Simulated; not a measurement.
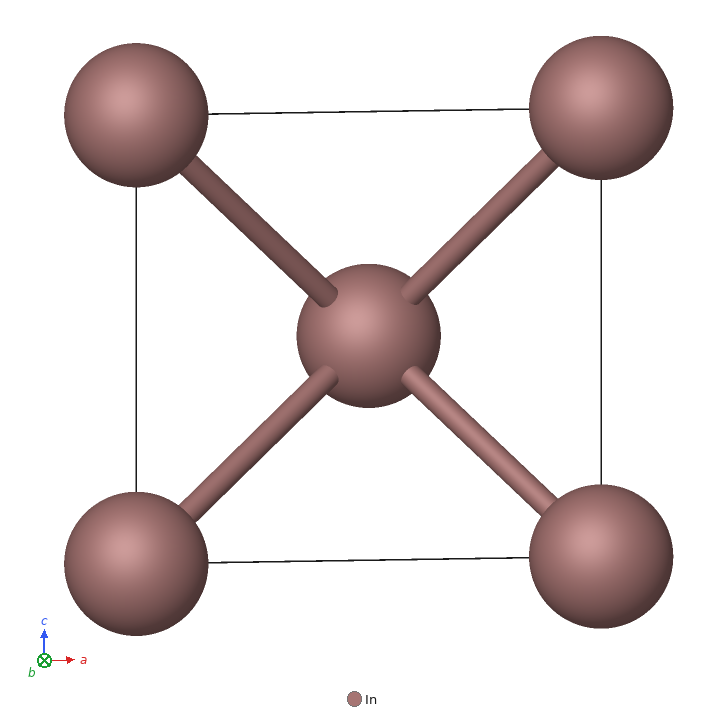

Ball-and-stick drawing of the structure, looking along the b axis. The wireframe shows the drawn cell (a repeat of the simulation cell).

The lattice constants are a = 3.80 Å, b = 3.87 Å, c = 3.67 Å, α = 89.92°, β = 89.09°, γ = 86.89°.

The bonds drawn are In–In up to 3.46 Å (cut-off distances).

The composition is In.

What lies around In?

Each In has eight In in a cubic arrangement at about 3.2 to 3.4 Å.

What is the topology of the bonding, in broad terms?

The bonds build a three-dimensional framework.

What pseudo-symmetry does the cell have?

Strictly the space group is P-1 (No. 2, within 0.01 Å). It is a distorted form of a body-centred cubic structure, space group Im-3m (No. 229) within 0.45 Å: body-centred cubic (W type).

Its origin is a structure listed in the Materials Project. The cell was then strained or its atoms displaced on purpose. A calculation with the program used it as input.

Time and hardware: the PBE single point behind this took 67 s on one thread (processor not recorded). Command: `dft run input.yaml --threads 1 --pin off --max-ram 1331MiB --backend cpu --events-out ev --progress --plain --runs-dir out`. The program was a development build.
